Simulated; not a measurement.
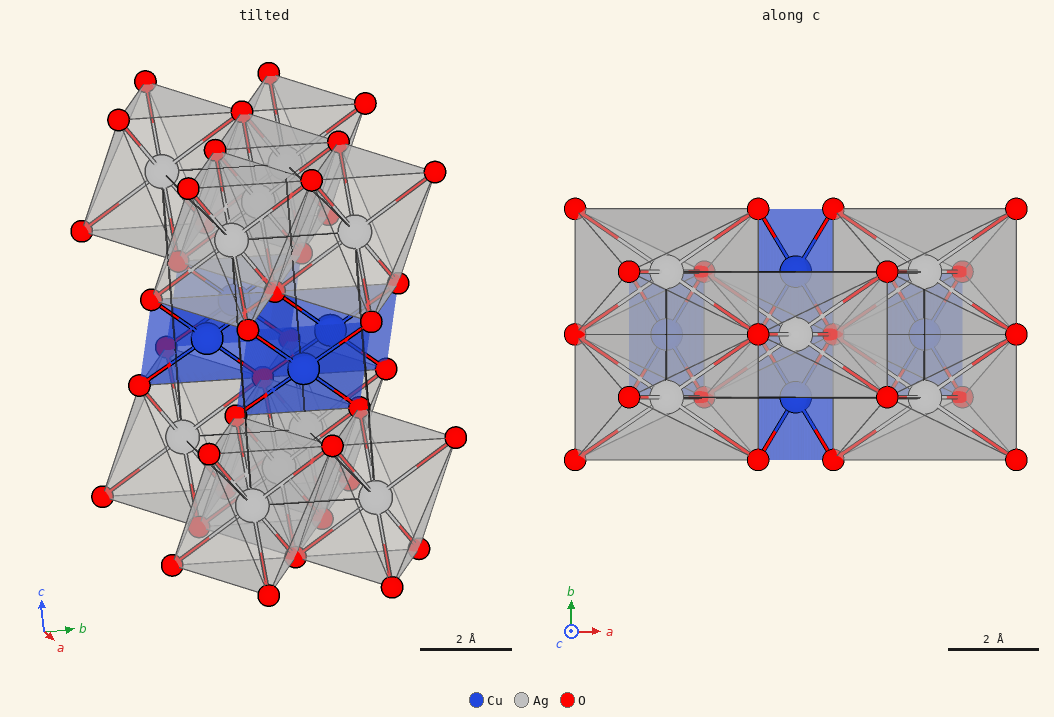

Structure drawing (polyhedral), viewed slightly off an axis and along the c axis. The conventional unit cell is outlined; an atom on or near a face, edge or corner is repeated at each equivalent position. Some atoms of the next cells are drawn as well. Cell: a = 6.076 Å, b = 2.809 Å, c = 5.873 Å, α = 90.00°, β = 107.99°, γ = 90.00°.

In words:

- Formula: CuAgO$_{2}$.
- Space group: C2/m (No. 12). Lattice: base-centred monoclinic.
- The cell has 8 atoms, namely 2 Cu, 2 Ag, 4 O.
- Neighbours within bonding distance: Cu 4, Ag 6 and O 5. Some metal-metal contacts may not be counted.

Origin of the cell: a structure as deposited in the Crystallography Open Database. Earlier steps of the study may have refined or changed the cell and positions. It went into a calculation with the program.

At this level of theory the cell isn't at rest (stretched, at -4 GPa), so its distances can differ from those at equilibrium, the more so the softer the solid.

Time and hardware: the PBEsol single point behind this (8 atoms in its input) took 6.2 min of wall time on one thread of Arm Neoverse N1, with a peak memory of 1.8 GiB. The host was shared with other jobs. The program was a development build.
